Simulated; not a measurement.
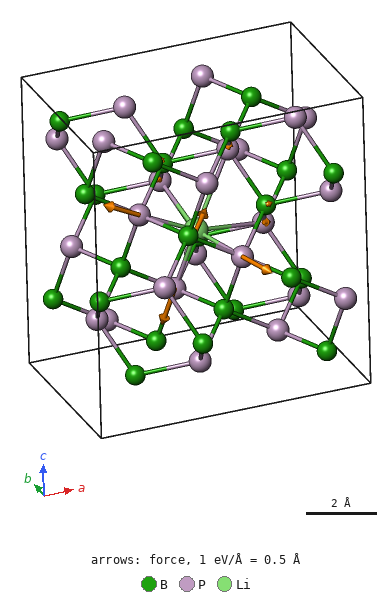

Starting geometry of a defect cell of composition LiB24P24 with the computed forces as orange arrows. Style: ball-and-stick. Shown: the cell of the calculation (origin shifted), slightly off an axis.

Case: Li interstitial, charge +0, atoms relaxed at the host's cell.

All numbers below come from an electronic-structure code, DFT PBE, scalar-relativistic, plane waves, PAW. (plane-wave cutoff 420 eV; k-point mesh 2 × 2 × 2; occupations gaussian; smearing width 0.01 eV; mesh shifted by (0.5, 0.5, 0.5); collinear spin; atoms relaxed in a fixed cell; force threshold 0.025 eV/Å; at most 45 steps)

Question: What follows when this structure is relaxed?

Answer: It isn't relaxed: the largest force vector, on P atoms, is 2.63 eV/Å. The final displacements follow the starting forces only in part (cosine between the two patterns 0.69). The energy falls by 0.587 eV per cell of the calculation in 4 accepted moves (5 points after the start). The largest force component goes from 2.4 to 0.017 eV/Å. 1 step only repeated the SCF at the same geometry. The largest move is that of the Li atom, 0.28 Å along [1 1 1]. Largest moves by element: Li 0.28 Å, P 0.07 Å, B 0.05 Å. The lattice vectors keep their values. Some distances before and after: Li–P 2.047 → 2.259 Å, Li–P 2.559 → 2.406 Å, B–Li 2.152 → 2.066 Å, B–P 1.964 → 2.006 Å. Bond angles that change, for instance: P–Li–P 161.7° → 173.7°, P–Li–P 102.8° → 94.2°, P–Li–P 77.4° → 85.2°. The run took 2.2 min on 4 threads of Arm Neoverse V1, on a shared host, peak memory 1.8 GiB.

Limits of the set-up: the k-point mesh may be coarse for a cell with partly filled bands; the periodic images lie only 8.3 Å apart, so the values are limited by the cell's size.
